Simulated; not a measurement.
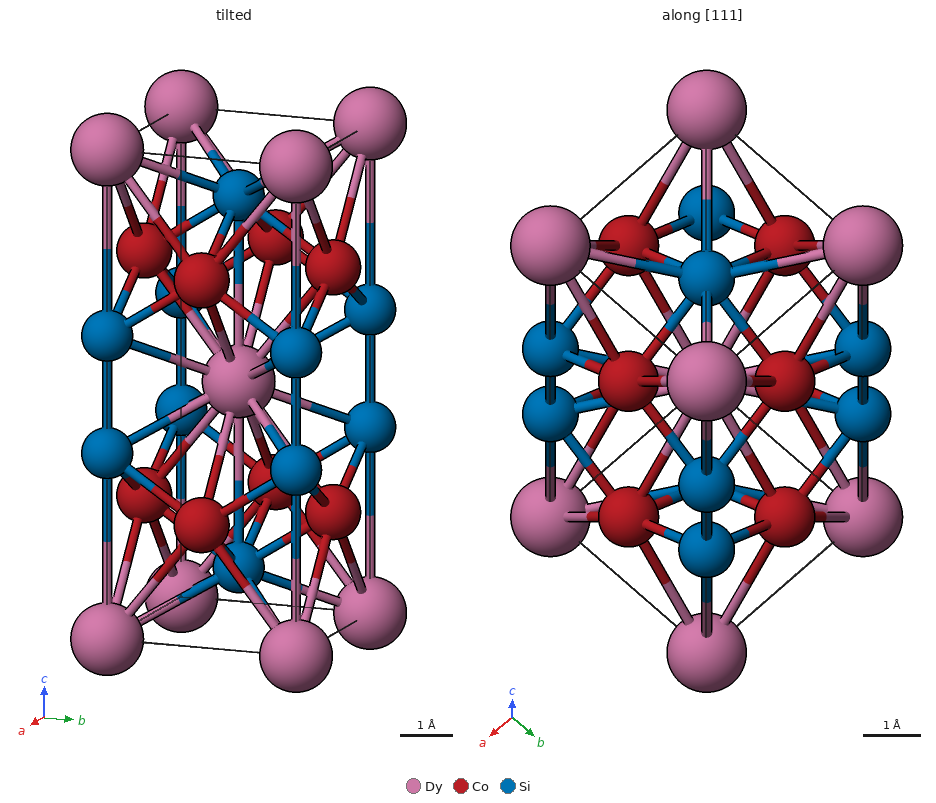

Drawn in the ball-and-stick manner and seen slightly off an axis and along [111]. The outline marks the conventional unit cell. Cell: a = 3.936 Å, b = 3.936 Å, c = 9.750 Å, α = 90.00°, β = 90.00°, γ = 90.00°.

Describe the arrangement of the atoms.

- It has the composition DyCo₂Si₂.
- The structure has I4/mmm (No. 139) symmetry and a body-centred tetragonal lattice.
- Among the common structure types it is ThCr₂Si₂ type.
- It has 10 atoms to the cell (2 Dy, 4 Co, 4 Si).
- Each Dy atom is coordinated by ten Si and eight Co (about 3.0 to 3.7 Å to Si, 3.1 Å to Co). Each Si atom is coordinated by five Dy, four Co and one Si (about 3.0 to 3.7 Å to Dy, 2.3 Å to Co, 2.3 Å to Si).
- The bonds build a three-dimensional framework.

Origin of the cell: a structure as deposited in the Crystallography Open Database. Earlier steps of the study may have refined or changed the cell and positions. An electronic-structure calculation with the program was run on it.

At this level of theory the cell isn't at rest (stretched, at -5 GPa), so its distances can differ from those at equilibrium, the more so the softer the solid.

Timing: the run behind this (5 atoms in its input) needed 4 min of wall time on 2 threads (processor not recorded). The program was a development build.
